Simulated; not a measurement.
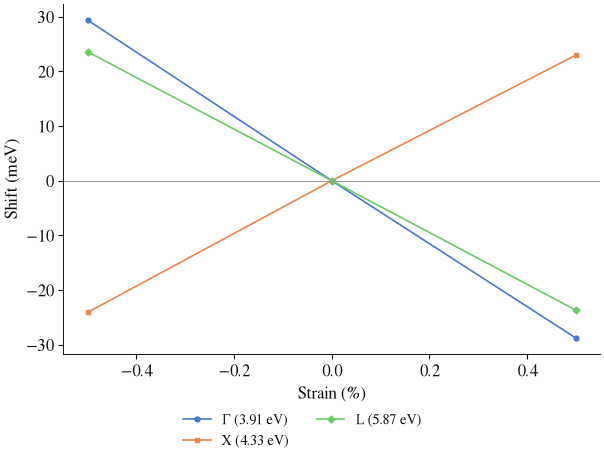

Shifts of the lowest conduction level at the points named, against the centre of the valence top at Γ (unstrained energies in the legend).

System: rocksalt CsI, space group Fm-3m (No. 225), 2 atoms in the primitive cell, in a cell relaxed beforehand; cubic a = 7.638 Å. Here all lengths are changed by ±0.5 %, and the atoms are carried along without relaxing. Method: PBEsol, built-in PAW set, no spin polarisation, no spin-orbit coupling, 6×6×6 k mesh, 420 eV cutoff, fixed occupations.

Question: How fast does each conduction level move?

Answer: For each 1 % of strain: −58 meV at Γ, +47 meV at X and −47 meV at L. Over dlnV = 3 % that gives deformation potentials of −1.9 eV at Γ, +1.6 eV at X and −1.6 eV at L, against the valence top.

Spin-orbit coupling is left out, which matters for Cs and I. The PAW data sets were made with another functional. LDA, GGA and most meta-GGA functionals understate gaps. The usual form of CsI is CsCl-type.

Time and hardware: 3 timed runs behind this (inputs of 2 atoms) needed 2.2 to 2.4 s of wall time each, on one thread of AMD EPYC 7B13 (Zen 3). Launch command: `dft run input.yaml --threads 1 --pin off --max-ram 3072MiB --backend cpu --events-out ev --progress --plain --runs-dir out`. The hosts were shared, and the program was a development build.
